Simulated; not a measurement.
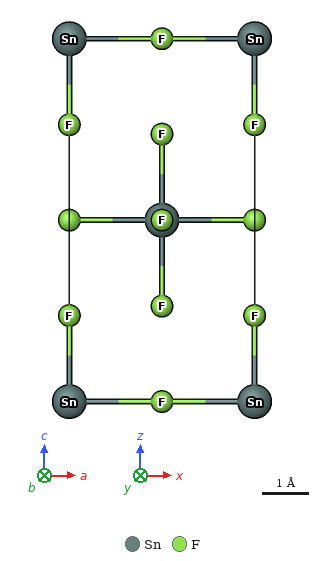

A crystal of SnF4 (I4/mmm): the cell is strained along x alone, with the atoms kept at their fractional coordinates. x, y and z are the Cartesian axes of the input. The picture shows the reference cell. Style: ball-and-stick. Shown: the conventional cell (2 times the calculation's cell), along the b axis. Lengths and directions refer to the drawn axes.

Method: DFT LDA, scalar-relativistic, plane waves, PAW. Set-up: plane-wave cutoff 420 eV; k-point mesh 8 × 8 × 8; occupations gaussian; smearing width 0.05 eV; no spin polarisation. Energies (free energies at the smearing named) are counted from the cell as listed in its source, which wasn't relaxed.

Input file:
```yaml
crystal:
  lattice:
    - [-2.025, 2.025, 3.965]
    - [2.025, -2.025, 3.965]
    - [2.025, 2.025, -3.965]
  atoms:
    - { symbol: Sn, position: [0.0, 0.0, 0.0] }
    - { symbol: F, position: [0.237, 0.237, 0.0] }
    - { symbol: F, position: [0.763, 0.763, 0.0] }
    - { symbol: F, position: [0.5, 0.0, 0.5] }
    - { symbol: F, position: [0.0, 0.5, 0.5] }
basis:
  ecutwfc: 420
kpoints:
  mp_grid: { grid: [8, 8, 8] }
hamiltonian:
  xc: lda
scf:
  occupations: { method: gaussian, width: 0.05 }
output:
  forces: true
  stress: true
  eigenvalues: true
```

Q: Predict the energy profile (the strain: −0.060, −0.045, −0.030, −0.015, 0.000, 0.015, 0.030, 0.045, 0.060).

A:
```
strain  ΔE (meV/atom)
−0.060           51.7
−0.045           26.9
−0.030           10.8
−0.015            2.2
 0.000            0.0
 0.015            3.4
 0.030           11.4
 0.045           23.5
 0.060           39.0
```

The lowest computed point lies at the strain 0.00 (0.0 meV/atom). The unrelaxed reference is under a pressure of −0.9 GPa, which tilts the curve. The distortion takes the space group from I4/mmm to Immm. At the strain −0.06 the cell of the drawing goes a 4.050 → 3.807 Å.

The computed profile:

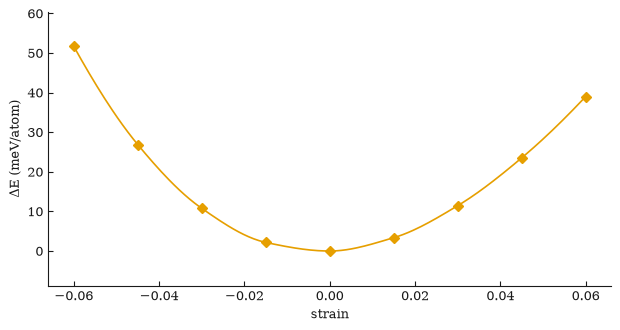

Run times: 9 of the runs behind this (LDA single point; inputs of 5 atoms) took 2.6 to 4.9 s of wall time each (median 4.2 s), on one thread (processor not recorded). The program was a development build.
